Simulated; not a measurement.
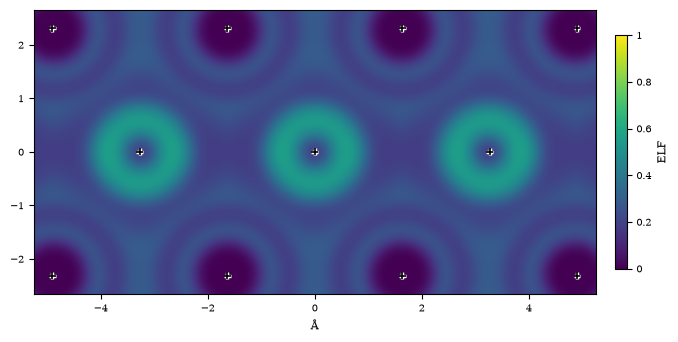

The ELF on a plane through atoms (crosses mark nuclei in the plane).

All numbers below come from an electronic-structure code, DFT r2SCAN, scalar-relativistic, plane waves, PAW.

Candidates:
A. InPd, a = 3.27 Å, b = 3.27 Å, c = 3.27 Å, α = 90.00°, β = 90.00°, γ = 90.00°. Space group Pm-3m; computed without spin polarisation.
B. CsAu, a = 4.25 Å, b = 4.25 Å, c = 4.36 Å, α = 90.00°, β = 90.00°, γ = 90.00°. Space group P4/mmm; changed on purpose from its base cell (uniaxial strain along c, a, b and atoms relaxed: +2.0 %).
C. O, a = 3.43 Å, b = 3.43 Å, c = 11.47 Å, α = 90.00°, β = 90.00°, γ = 120.00°. Space group R-3m; spin-polarised.

**Which candidate gave the map?**

Candidate A: InPd on the (101̄) plane of the conventional cell, which holds In and Pd. In–Pd (2.83 Å): the ELF is about 0.25 at the midpoint; no shared electron pair shows on this line.

Cost: 3 timed runs behind this (r2SCAN cell relaxation; inputs of 2 atoms) took 29 s to 2.7 min of wall time each, on one thread of Arm Neoverse V1 or Arm Neoverse V2. The hosts were shared, and the program was a development build.
